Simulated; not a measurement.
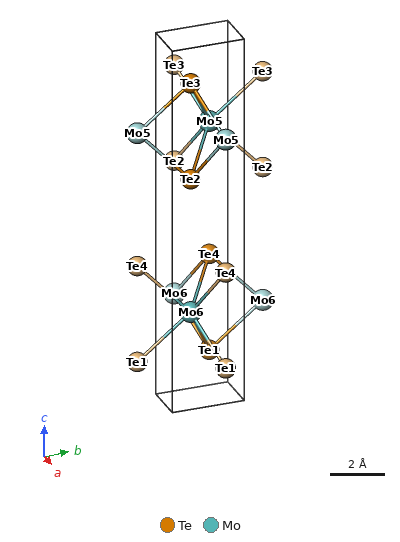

**Figure 1.** The structure as given in the input (ball-and-stick view of the cell of the calculation, seen slightly off an axis; neighbours outside the cell are drawn fainter; atoms are numbered from 1 in the order of the input).

**From MoTe2 to WSe2**

System: MoTe2 (6 atoms in the cell).
Method of run 1: DFT PBE+D3(BJ), scalar-relativistic, plane waves, PAW, no spin polarisation.
System of run 2: WSe2 (P6₃/mmc, 6 atoms in the cell).

On run 1: The structure derives from a Materials Project entry. On run 2: The structure was made by swapping elements on the sites of another compound; it need not be a known phase. It belongs to a series of runs on one base structure; here: band edges sought over the zone. Text and figures count atoms from 1; the logs count them from 0 in places.

## Input file, run 1
```yaml
crystal:
  lattice:
    - [3.4967380763, 0.0, 0.0]
    - [-1.7483690381, 3.0282640045, 0.0]
    - [0.0, 0.0, 13.7020503281]
  atoms:
    - { symbol: Te, position: [0.3333333333, 0.6666666667, 0.1172435443] }
    - { symbol: Te, position: [0.6666666667, 0.3333333333, 0.617525437] }
    - { symbol: Te, position: [0.6666666667, 0.3333333333, 0.8827564557] }
    - { symbol: Te, position: [0.3333333333, 0.6666666667, 0.382474563] }
    - { symbol: Mo, position: [0.3333333333, 0.6666666667, 0.7501434882] }
    - { symbol: Mo, position: [0.6666666667, 0.3333333333, 0.2498565118] }
basis:
  ecutwfc: 420
kpoints:
  mp_grid: { grid: [9, 9, 2] }
  band_path: { path: [VBM, CBM], npoints: 2 }
hamiltonian:
  xc: pbe
  dispersion: d3bj
scf:
  occupations: { method: gaussian, width: 0.02 }
output:
  forces: true
  stress: true
  eigenvalues: true
checkpoint:
  read: start.run
  write: ck
  compress: false
  write_wavefunctions: false
  write_every: 100000
```

Command:
```bash
dft run input.yaml --threads 1 --pin off --max-ram 2560MiB --backend cpu --events-out ev --progress --plain --runs-dir out
```

Hardware: 1 thread of Intel Xeon (Granite Rapids), 96 GiB of memory available, shared host.

## Output, shortened to warnings, some set-up lines, iterations and results (run 1)
```
Basis set: ecut = 420 eV, 2835 PW (Γ), exchange–correlation on 48×48×192 points (8 copies of the dense FFT grid, shifted against one another)
Symmetry: 12 space group operations
k-points: 24 of 162
Initial density: read from a saved state, or passed on in memory by an earlier SCF of this step, an earlier step, the calling program or the single point that the run made first
[...]
SCF iter   1: F=—  HF=-37836.637800 eV  |F-HF|=—  |Δ(HF+E_count)|=         —  Δρ=5.06e-7  dr2=4.55e-10  ethr=1.17e-7  ⟨swp⟩=4.0  Hψ=8992  notcnv=0
SCF iter   2: F=—  HF=-37836.637804 eV  |F-HF|=—  |Δ(HF+E_count)|=   3.72e-6  Δρ=3.20e-7  dr2=2.45e-10  ethr=1.00e-12  ⟨swp⟩=7.7  Hψ=5601  notcnv=0
SCF iter   3: F=-37836.637804 eV  HF=-37836.637804 eV  |F-HF|=5.82e-11  |Δ(HF+E_count)|=  4.37e-11  Δρ=1.71e-7  dr2=4.33e-11  ethr=1.00e-12  ⟨swp⟩=1.0  Hψ=2784  notcnv=0
SCF 1 converged in 3 iterations: F = -37836.637804 eV  dr2 = 4.33e-11
NSCF: frozen V_eff on 34 k-points
NSCF: frozen V_eff on 34 k-points
NSCF: frozen V_eff on 34 k-points
NSCF: frozen V_eff on 34 k-points
NSCF: frozen V_eff on 34 k-points
NSCF: frozen V_eff on 3 k-points
NSCF: frozen V_eff on 16 k-points
NSCF: frozen V_eff on 24 k-points
NSCF: frozen V_eff on 4 k-points
NSCF: frozen V_eff on 14 k-points
NSCF: frozen V_eff on 7 k-points
NSCF: frozen V_eff on 19 k-points
NSCF: frozen V_eff on 10 k-points
NSCF: frozen V_eff on 7 k-points
NSCF: frozen V_eff on 20 k-points
NSCF: frozen V_eff on 7 k-points
NSCF: frozen V_eff on 3 k-points
SCF converged after 3 iterations
Free energy (F): -37836.637804 eV
Harris-Foulkes:  -37836.637804 eV  (|F-HF|=5.82e-11)
Internal energy: -37836.637804 eV  (E = F + TS)
E sigma→0 (E₀):  -37836.637804 eV
Fermi energy:    13.425232 eV
--- Per-component energies (eV) ---
  E_band       = -1093.736056
  E_kinetic    = 1610.828602
  E_local      = -6944.241148  (includes V_loc(G=0)·N_el)
  E_nonlocal   = -952.612203
  E_hartree    = 3940.445347
  E_xc         = -866.722183
  E_vxc        = -878.258731  (∫ρ·V_xc dr)
  E_paw        = -25053.936834  (= ΣΔE_a)
  E_vpaw       = -1810.341950  (= ΣTr[D̂ρ^β])
  E_aug_tail   = -0.000577  (compensation charges beyond the density's cutoff)
  E_ewald      = -9567.074937
  E_disp       = -3.323871  (pairwise vdW)
  E_smearing   = -0.000000  (= −TS)
  E_closure    = 0.000000  (closes the sum)
  Σ components = -37836.637804   (vs F -37836.637804, Δ=0.00e0)
--- Forces (eV/Å), atoms counted from 1 ---
  atom   1  Te     0.00000000    -0.00000000     0.00129107
  atom   2  Te    -0.00000000     0.00000000    -0.00204796
  atom   3  Te    -0.00000000     0.00000000    -0.00129107
  atom   4  Te     0.00000000    -0.00000000     0.00204796
  atom   5  Mo    -0.00000000    -0.00000000    -0.00188895
  atom   6  Mo    -0.00000000     0.00000000     0.00188895
  max |Σ_I F_I| component: 6.94e-18 eV/Å
--- Stress (GPa, compression-positive) ---
       -0.006659      -0.000000       0.000000
       -0.000000      -0.006659       0.000000
        0.000000       0.000000      -0.007064
  P = ⅓ Tr σ = -0.0068 GPa (-0.068 kbar)
```

The input of run 2 differs as follows (lines with − go, lines with + come):
```diff
-    - [3.4967380763, 0.0, 0.0]
-    - [-1.7483690381, 3.0282640045, 0.0]
-    - [0.0, 0.0, 13.7020503281]
+    - [3.2790241104, 0.0, 0.0]
+    - [-1.6395120552, 2.8397181792, 0.0]
+    - [0.0, 0.0, 12.7879740007]
-    - { symbol: Te, position: [0.3333333333, 0.6666666667, 0.1172435443] }
-    - { symbol: Te, position: [0.6666666667, 0.3333333333, 0.617525437] }
-    - { symbol: Te, position: [0.6666666667, 0.3333333333, 0.8827564557] }
-    - { symbol: Te, position: [0.3333333333, 0.6666666667, 0.382474563] }
-    - { symbol: Mo, position: [0.3333333333, 0.6666666667, 0.7501434882] }
-    - { symbol: Mo, position: [0.6666666667, 0.3333333333, 0.2498565118] }
+    - { symbol: Se, position: [0.3333333333, 0.6666666667, 0.1182799687] }
+    - { symbol: Se, position: [0.6666666667, 0.3333333333, 0.618298806] }
+    - { symbol: Se, position: [0.6666666667, 0.3333333333, 0.8817200313] }
+    - { symbol: Se, position: [0.3333333333, 0.6666666667, 0.381701194] }
+    - { symbol: W, position: [0.3333333333, 0.6666666667, 0.7500094116] }
+    - { symbol: W, position: [0.6666666667, 0.3333333333, 0.2499905884] }
```

Predict how the results change.

The total energies belong to different systems, so their difference says nothing on which is more stable or more accurate. The gap on the mesh goes from 0.67 to 1.00 eV. The volume per atom goes from 24.18 to 19.85 Å³. The plane waves at Γ go from 2835 to 2347. On the same kind of shared host run 2 took about 0.51 times as long.

## Output, shortened to warnings, some set-up lines, iterations and results (run 2)
```
Warning: the atoms were moved onto the symmetric positions of the space group found under crystal.symmetry.tolerance 1.0e-5 (fractional; no operation is sought that the atoms, as they stand in a round, miss by more than twice it, and no atom is moved by as much as it), and the run uses the moved positions. Before a round's move an operation carried an atom to 2.41e-4 Å from where it should land, …
Warning: checkpoint.read: the run can stay near the saved state's solution: 6 site(s) moved relative to the saved geometry (max |Δs| = 9.419e-6 fractional); the SCF starts from the saved state under `checkpoint.density_extrapolation: transplant`, in force with no word given. A run without `checkpoint.read` takes nothing of the state. A lower free energy from it at the same positions (and U, V and …
Basis set: ecut = 420 eV, 2347 PW (Γ), exchange–correlation on 48×48×180 points (8 copies of the dense FFT grid, shifted against one another)
Symmetry: 24 space group operations
k-points: 24 of 162
Initial density: read from a saved state, or passed on in memory by an earlier SCF of this step, an earlier step, the calling program or the single point that the run made first, carried with its atoms to this geometry
[...]
SCF iter   1: F=—  HF=-42652.011161 eV  |F-HF|=—  |Δ(HF+E_count)|=         —  Δρ=4.73e-7  dr2=4.96e-10  ethr=4.24e-8  ⟨swp⟩=3.8  Hψ=8427  notcnv=0
SCF iter   2: F=-42652.011183 eV  HF=-42652.011183 eV  |F-HF|=1.46e-11  |Δ(HF+E_count)|=   2.20e-5  Δρ=2.79e-7  dr2=6.72e-11  ethr=1.00e-12  ⟨swp⟩=6.9  Hψ=5516  notcnv=0
SCF 1 converged in 2 iterations: F = -42652.011183 eV  dr2 = 6.72e-11
NSCF: frozen V_eff on 28 k-points
NSCF: frozen V_eff on 28 k-points
NSCF: frozen V_eff on 28 k-points
NSCF: frozen V_eff on 17 k-points
NSCF: frozen V_eff on 13 k-points
NSCF: frozen V_eff on 8 k-points
NSCF: frozen V_eff on 16 k-points
NSCF: frozen V_eff on 3 k-points
NSCF: frozen V_eff on 7 k-points
NSCF: frozen V_eff on 5 k-points
NSCF: frozen V_eff on 13 k-points
NSCF: frozen V_eff on 11 k-points
NSCF: frozen V_eff on 5 k-points
NSCF: frozen V_eff on 2 k-points
NSCF: frozen V_eff on 3 k-points
SCF converged after 2 iterations
Free energy (F): -42652.011183 eV
Harris-Foulkes:  -42652.011183 eV  (|F-HF|=1.46e-11)
Internal energy: -42652.011183 eV  (E = F + TS)
E sigma→0 (E₀):  -42652.011183 eV
Fermi energy:    13.848103 eV
--- Per-component energies (eV) ---
  E_band       = -1648.954201
  E_kinetic    = 1379.913134
  E_local      = -11077.622715  (includes V_loc(G=0)·N_el)
  E_nonlocal   = -2379.683774
  E_hartree    = 5339.282108
  E_xc         = -953.512280
  E_vxc        = -874.209041  (∫ρ·V_xc dr)
  E_paw        = -24771.118564  (= ΣΔE_a)
  E_vpaw       = 624.086646  (= ΣTr[D̂ρ^β])
  E_aug_tail   = -0.002511  (compensation charges beyond the density's cutoff)
  E_ewald      = -10186.412818
  E_disp       = -2.853763  (pairwise vdW)
  E_smearing   = -0.000000  (= −TS)
  E_closure    = 0.000000  (closes the sum)
  Σ components = -42652.011183   (vs F -42652.011183, Δ=0.00e0)
--- Forces (eV/Å), atoms counted from 1 ---
  atom   1  Se     0.00000000     0.00000000     0.00034107
  atom   2  Se     0.00000000    -0.00000000     0.00034107
  atom   3  Se    -0.00000000    -0.00000000    -0.00034107
  atom   4  Se    -0.00000000     0.00000000    -0.00034107
  atom   5  W      0.00000000     0.00000000     0.00000000
  atom   6  W     -0.00000000    -0.00000000     0.00000000
  max |Σ_I F_I| component: 2.31e-18 eV/Å
--- Stress (GPa, compression-positive) ---
       -0.001519       0.000000       0.000000
        0.000000      -0.001519       0.000000
        0.000000       0.000000      -0.000455
  P = ⅓ Tr σ = -0.0012 GPa (-0.012 kbar)
```

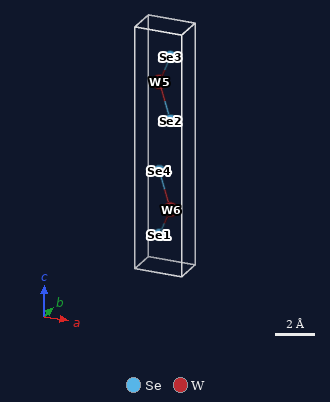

**Figure 2.** The input structure of run 2 (ball-and-stick view of the cell of the calculation, seen slightly off an axis; atoms are numbered from 1 in the order of the input).

## The two runs side by side

| quantity | run 1 | run 2 |
| --- | --- | --- |
| outcome | converged | converged |
| free energy per atom (eV) | −6306.1063 | −7108.6685 |
| gap on the mesh (eV) | 0.67 | 1.00 |
| pressure (GPa) | −0.01 | 0.00 |
| volume per atom (Å³) | 24.18 | 19.85 |
| largest force (eV/Å) | 0.002 | 0.000 |
| irreducible k-points | 24 | 24 |
| plane waves at Γ | 2835 | 2347 |
| wall time (shared host) | 38 s | 20 s |

For run 2: Warnings: the structure was made exactly symmetric. Spin–orbit coupling is left out, which matters for W.
